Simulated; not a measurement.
System: Ga₂Pt.

Input file:

```
crystal:
  lattice:
    - [0.0, 2.985055, 2.9555]
    - [2.985055, 0.0, 2.9555]
    - [2.985055, 2.985055, 0.0]
  atoms:
    - { symbol: Ga, position: [0.25, 0.25, 0.25] }
    - { symbol: Ga, position: [0.75, 0.75, 0.75] }
    - { symbol: Pt, position: [0.0, 0.0, 0.0] }
kpoints:
  mp_grid: { grid: [12, 12, 12] }
scf:
  occupations: { method: fermi_dirac, width: 0.05 }
hamiltonian:
  xc: pbesol
  pseudopotentials: { kind: paw }
output:
  forces: true
  stress: true
  eigenvalues: true
  efg: { contact_densities: true }
  write_density: true
  write_potential: true
  elf: true
  volumetric_format: npy
```

Command:

```sh
dft run input.yaml --threads 1 --pin off --max-ram 4096MiB --backend cpu --events-out ev --progress --plain --runs-dir out
```

Below, planes, directions and counts refer to the conventional cell (a = 4.22 Å, b = 4.22 Å, c = 5.91 Å, α = 90.00°, β = 90.00°, γ = 90.00°).

Space group I4/mmm; changed on purpose from its base cell (equal xx and yy strain of +1 %, PAW files).

Level of theory: DFT, PBEsol, PAW with the program's default frozen-core files, scalar-relativistic.

> What will maps of the valence pseudo-density and electron localisation function show?

Ga–Pt (2.58 Å): ρ at the midpoint is about 0.43 e/Å³; the ELF is about 0.40 at the midpoint.

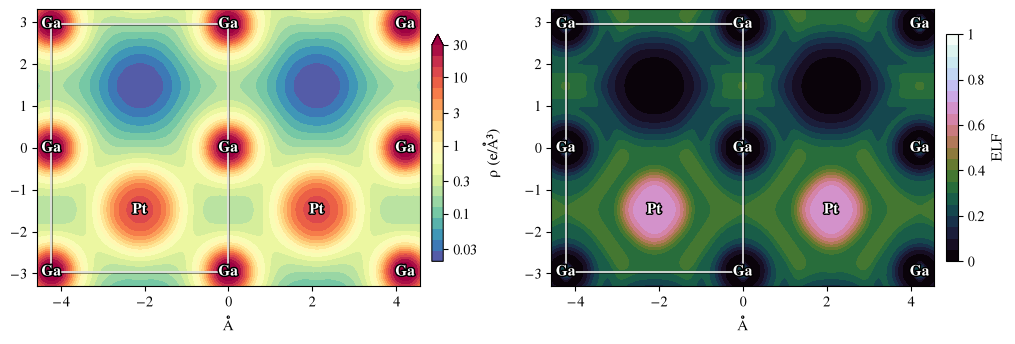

Computed valence pseudo-density and electron localisation function on the (010) plane of the conventional cell, in this order. 

In a PAW calculation such maps are meaningful between the atoms, not at the nuclei.

The run behind this (3 atoms in its input) took 18 s of wall time on one thread of Arm Neoverse V1, with a peak memory of 0.52 GiB. The host was shared with other jobs. The program was a development build.
